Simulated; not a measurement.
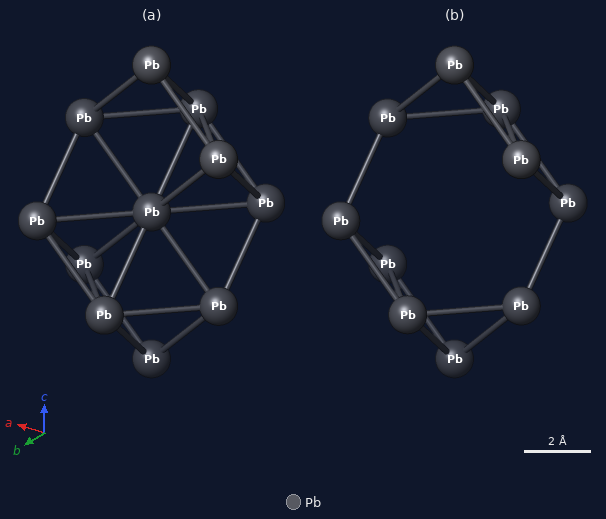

Left: perfect Pb. Right: the same region with one point defect, after relaxing the atoms in a supercell of 16 sites. A ball-and-stick model of the atoms within 5.4 Å of one point, in a slice 5.0 Å thick across the line of sight, seen from a free direction.

Theory: DFT PBE, scalar-relativistic, plane waves, PAW. Set-up: plane-wave cutoff 420 eV; k-point mesh 4 × 4 × 4; occupations gaussian; smearing width 0.1 eV; no spin polarisation. The cell is small and the k-mesh coarse, so the numbers are rough. The axes drawn are those of the host's conventional cell.

Q: What kind of defect was made?

A: A lead atom is taken out (a vacancy).

The charge state of the cell is 0.

Q: How does the lattice respond?

A: Around the empty Pb site the host had 12 Pb at 3.56 Å; after relaxation the nearest atoms are 12 Pb at 3.55 Å. At a tolerance of 0.02 Å the relaxed supercell has space group Im-3m.

Wall times, where recorded: PBE single point (16 atoms), 11 s; PBE relaxation (15 atoms), 25 s. They ran on 4 threads of Intel Xeon at 2.7 GHz. This isn't a like-for-like benchmark. The machines were shared, so the times are rough. The program was a development build.
